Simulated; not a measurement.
## HfS2: 7 runs along one coordinate

System: HfS2 (slab, 3 atoms in the cell).
Method: DFT PBE+D3(BJ), scalar-relativistic, plane waves, PAW, PAW set soft_1, no spin polarisation.

The 7 runs differ only in the geometry, by a strain of the cell at fixed fractional positions. Against run 4, the strain is εxx = η and εyy = η. The structure derives from a Materials Project entry.

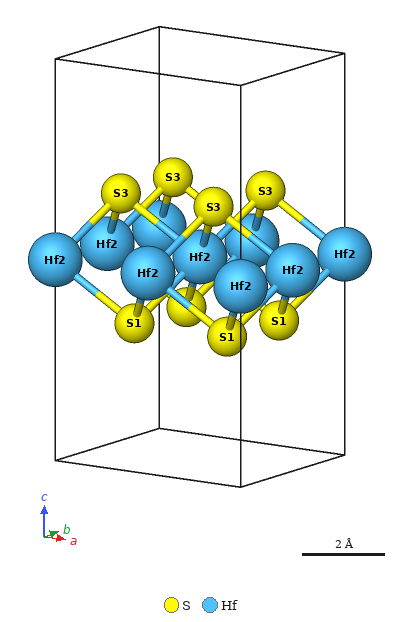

Figure 1. The structure of run 4 (ball-and-stick view of the 2 × 2 repeat of the cell, with the vacuum cut short, seen slightly off an axis; atoms are numbered from 1 in the order of the input). An atom can appear more than once, as a periodic image.

## Input of run 4
```yaml
crystal:
  lattice:
    - [3.618, 0.0, 0.0]
    - [-1.809, 3.1332799109, 0.0]
    - [0.0, 0.0, 31.8247012176]
  atoms:
    - { symbol: S, position: [0.6666666667, 0.3333333333, 0.4530867552] }
    - { symbol: Hf, position: [0.0, 0.0, 0.5] }
    - { symbol: S, position: [0.3333333333, 0.6666666667, 0.5469132448] }
  periodic: [true, true, false]
basis:
  ecutwfc: 420
kpoints:
  mp_grid: { grid: [9, 9, 1] }
hamiltonian:
  xc: pbe
  pseudopotentials: { kind: paw, paw: { folder: soft_1 } }
  dispersion: d3bj
scf:
  occupations: { method: gaussian, width: 0.02 }
output:
  forces: true
  stress: true
  eigenvalues: true
```

Command:
```bash
dft run input.yaml --threads 1 --pin off --max-ram 3072MiB --backend cpu --events-out ev --progress --plain --runs-dir out
```

Run 6 differs from it as follows:
```diff
-    - [3.618, 0.0, 0.0]
-    - [-1.809, 3.1332799109, 0.0]
+    - [3.763, 0.0, 0.0]
+    - [-1.8815, 3.2588535945, 0.0]
```

## Results, with one run withheld

| run | strain parameter η (%) | free energy per atom, from the lowest run given (meV) | gap on the mesh (eV) |
| --- | --- | --- | --- |
| 1 | −5.9978 | 104.54 | 0.50 |
| 2 | −3.9801 | 37.25 | 0.74 |
| 3 | −1.9900 | 4.12 | 0.95 |
| 4 | 0.0000 | 0.00 | 1.12 |
| 5 | 2.0177 | 21.75 | 1.27 |
| 6 | 4.0077 | ? | ? |
| 7 | 5.9978 | 128.67 | 1.49 |

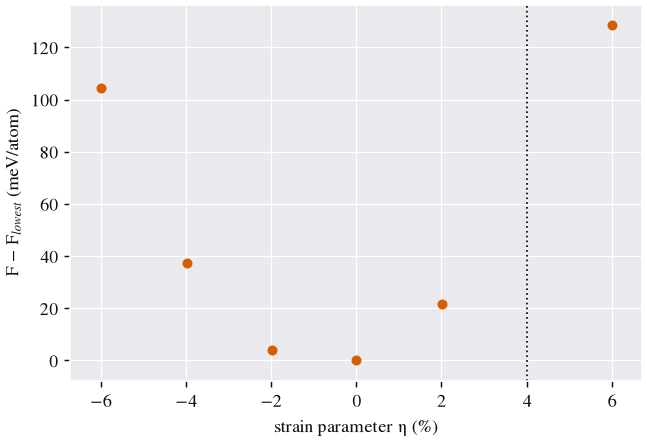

Figure 2. Free energy per atom of the runs given; the dotted line marks run 6.

What should run 6 give?

A cubic polynomial in the coordinate, fitted to the 6 runs given, misses them by at most 0.14 meV per atom. With x = η + 0.6587, it reads F = −1.751 + 0.27726 x + 3.3883 x² − 0.07315 x³ (meV per atom). At run 6 it gives 65.89 meV per atom, and the run itself gives 65.55. The fit has its minimum at η = −0.6996 %. The gap on the mesh goes, without turning, from 0.50 eV in run 1 to 1.49 eV in run 7; run 6 has 1.39 eV. These are gaps of this functional on this mesh, which can miss the band edges; they aren't the measured gap.

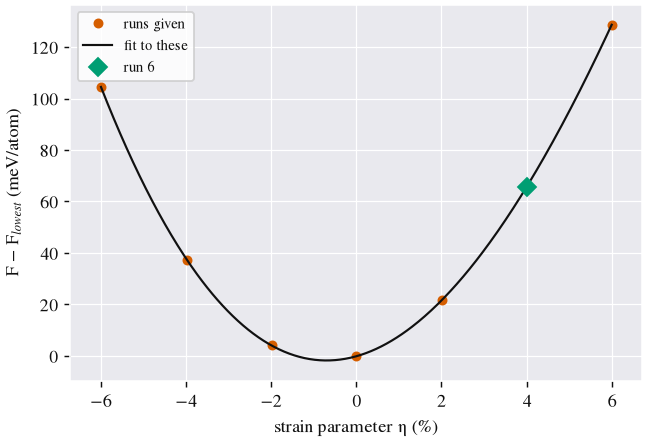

Figure 3. The fit and the withheld run.

## Output, shortened to warnings, some set-up lines, iterations and results (run 6)
```
Basis set: ecut = 420 eV, 7655 PW (Γ), exchange–correlation on 54×54×432 points (8 copies of the dense FFT grid, shifted against one another)
Symmetry: 12 space group operations
k-points: 12 of 81
Initial density: superposition of atomic densities (neutral atoms: chi_scale 0, normalization atom)
[...]
SCF iter   1: F=—  HF=-17532.597794 eV  |F-HF|=—  |Δ(HF+E_count)|=         —  Δρ=2.31e-2  dr2=3.98e0  ethr=3.10e-3  ⟨swp⟩=15.1  Hψ=2103  notcnv=0
SCF iter   2: F=—  HF=-17531.660754 eV  |F-HF|=—  |Δ(HF+E_count)|=   9.37e-1  Δρ=1.06e-2  dr2=7.66e-1  ethr=3.10e-3  ⟨swp⟩=4.5  Hψ=813  notcnv=0
SCF iter   3: F=—  HF=-17531.518432 eV  |F-HF|=—  |Δ(HF+E_count)|=   1.42e-1  Δρ=5.37e-3  dr2=1.11e-1  ethr=2.01e-3  ⟨swp⟩=4.2  Hψ=662  notcnv=0
SCF iter   4: F=—  HF=-17531.510962 eV  |F-HF|=—  |Δ(HF+E_count)|=   7.47e-3  Δρ=2.18e-3  dr2=1.20e-2  ethr=2.92e-4  ⟨swp⟩=3.2  Hψ=585  notcnv=0
SCF iter   5: F=—  HF=-17531.513121 eV  |F-HF|=—  |Δ(HF+E_count)|=   2.16e-3  Δρ=4.26e-4  dr2=4.89e-4  ethr=3.16e-5  ⟨swp⟩=3.3  Hψ=641  notcnv=0
SCF iter   6: F=—  HF=-17531.513310 eV  |F-HF|=—  |Δ(HF+E_count)|=   1.88e-4  Δρ=1.13e-4  dr2=3.50e-5  ethr=1.29e-6  ⟨swp⟩=3.0  Hψ=610  notcnv=0
SCF iter   7: F=—  HF=-17531.513345 eV  |F-HF|=—  |Δ(HF+E_count)|=   3.53e-5  Δρ=2.83e-5  dr2=3.48e-6  ethr=9.22e-8  ⟨swp⟩=3.0  Hψ=625  notcnv=0
SCF iter   8: F=—  HF=-17531.513390 eV  |F-HF|=—  |Δ(HF+E_count)|=   4.54e-5  Δρ=7.74e-6  dr2=1.57e-7  ethr=9.15e-9  ⟨swp⟩=3.3  Hψ=653  notcnv=0
SCF iter   9: F=-17531.513390 eV  HF=-17531.513390 eV  |F-HF|=3.38e-10  |Δ(HF+E_count)|=   1.67e-7  Δρ=1.13e-6  dr2=3.93e-9  ethr=2.63e-10  ⟨swp⟩=10.7  Hψ=1690  notcnv=0
SCF 1 converged in 9 iterations: F = -17531.513390 eV  dr2 = 3.93e-9
SCF converged after 9 iterations
Free energy (F): -17531.513390 eV
Harris-Foulkes:  -17531.513390 eV  (|F-HF|=3.38e-10)
Internal energy: -17531.513390 eV  (E = F + TS)
E sigma→0 (E₀):  -17531.513390 eV
Fermi energy:    -5.868722 eV
--- Per-component energies (eV) ---
  E_band       = -800.093122
  E_kinetic    = 608.515442
  E_local      = -80663.130373  (includes V_loc(G=0)·N_el)
  E_nonlocal   = 129.194731
  E_hartree    = 39808.548898
  E_xc         = -441.074624
  E_vxc        = -415.772385  (∫ρ·V_xc dr)
  E_paw        = -8913.385238  (= ΣΔE_a)
  E_vpaw       = -76.000064  (= ΣTr[D̂ρ^β])
  E_aug_tail   = 0.000084  (compensation charges beyond the density's cutoff)
  E_ewald      = 31940.440162
  E_disp       = -0.622474  (pairwise vdW)
  E_smearing   = -0.000000  (= −TS)
  E_closure    = -0.000000  (closes the sum)
  Σ components = -17531.513390   (vs F -17531.513390, Δ=0.00e0)
--- Forces (eV/Å), atoms counted from 1 ---
  atom   1  S      0.00000000     0.00000000     1.05278287
  atom   2  Hf     0.00000000     0.00000000     0.00000000
  atom   3  S     -0.00000000    -0.00000000    -1.05278287
  max |Σ_I F_I| component: 2.22e-16 eV/Å
--- 2D stress c σ (N/m, compression-positive) ---
       -5.521311       0.000000       0.000000
        0.000000      -5.521311       0.000000
        0.000000       0.000000       0.000000
  P = ½ c Tr σ = -5.5213 N/m
```

Notes: Spin–orbit coupling is left out, which matters for Hf.

Run times: 7 timed runs behind this (PBE+D3(BJ) single point; inputs of 3 atoms) took 4.1 to 6.7 s of wall time each (median 4.8 s), on one thread of Intel Xeon 6975P-C (Granite Rapids). The hosts were shared, so the times are rough. The program was a development build.
